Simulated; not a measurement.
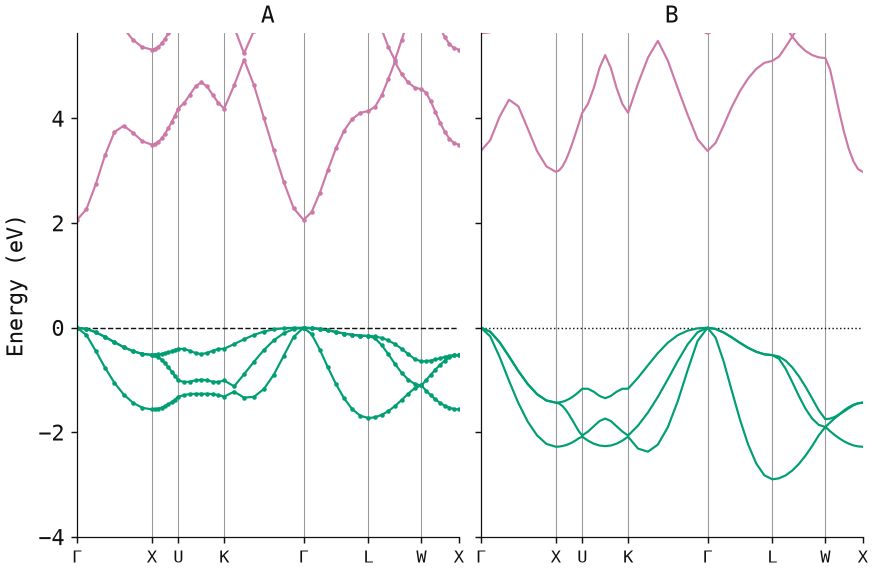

Band structures of two compounds with space group Fm-3m and 3 atoms in the cell that differ in one element, each in its own cell. Zero is the valence-band top, or the Fermi level for a metal. Method: DFT, PBE, PAW with the program's default frozen-core files, scalar-relativistic, no spin polarisation.

Which panel is which compound? They are Li2Se and Na2Se.

Answer. A is Na2Se; B is Li2Se. Gaps along the path: Li2Se 2.98 eV (indirect), at 18.0 Å³ per atom; Na2Se 2.06 eV (direct), at 26.3 Å³ per atom. Going from Li to the heavier Na narrows the gap by 0.92 eV.

Cost: of two timed runs behind this (inputs of 3 atoms), the shorter took 15 s of wall time and the longer 18 s, on one thread (processor not recorded). The program was a development build.
